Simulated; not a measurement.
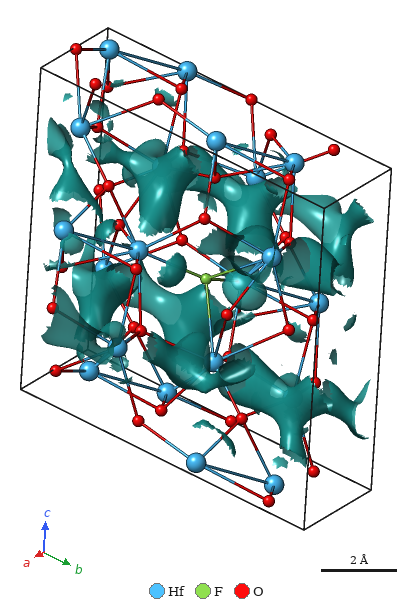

Figure. F on an oxygen site in HfO2 (48-site supercell, charge +1 at the neutral defect's positions). Change of density from the neutral defect, for each electron removed, positive where density is lost: teal surfaces at +0.005, none at −0.005 1/Å³, in the supercell (defect at the centre) seen at an oblique angle (the regions close to the nuclei are left out). Cores are masked to 1.0 Å (Hf), 0.6 Å (F) and 0.6 Å (O).

Host space group P2_12_12; k mesh 2×2×2, Gaussian smearing of 0.05 eV; spin-polarised; the charge is compensated by a uniform background, with no correction for the cell's size. The host cell comes from a database of computed structures, not from a measurement. Periodic copies of the defect are only 8.7 Å apart, so its states may overlap. The defect started at one place with small seeded moments; other sites and spin states weren't tried.

Theory: DFT PBE, scalar-relativistic, plane waves, PAW.

The plotted fields are those of the smooth pseudo-waves, so they aren't physical inside the PAW spheres.

Q: Where does the charge come from or go?

A: The map is the change of the whole density, so it holds the host's screening as well as the carrier: under 10 % of it stands above the even share that like atoms far from the site hold, and about 35 % lies on the 15 atoms within 2.9 Å of the site, out of 48.
- Shares are sums over atomic cells sized by the Bader volumes.
- Neither charge state keeps a moment in this calculation; in the one with an odd electron count both spins share partly filled bands, which isn't shown to be the ground state.
- The neutral cell has no gap at its Fermi level: its highest electrons sit in a partly filled band, so moments needn't be whole; PBE's narrow gaps, its spreading of carriers and the small cell can add to this.

Run times: 4 timed runs behind this (inputs of 48 atoms) needed 7.2 s to 2 min of wall time each, on 4 threads of AMD EPYC 9R45 (Zen 5). Launch command: `dft run input.yaml --threads 4 --pin off --max-ram 10240MiB --backend cpu --events-out ev --progress --plain --runs-dir out`. The machines were shared, and the program was a development build.
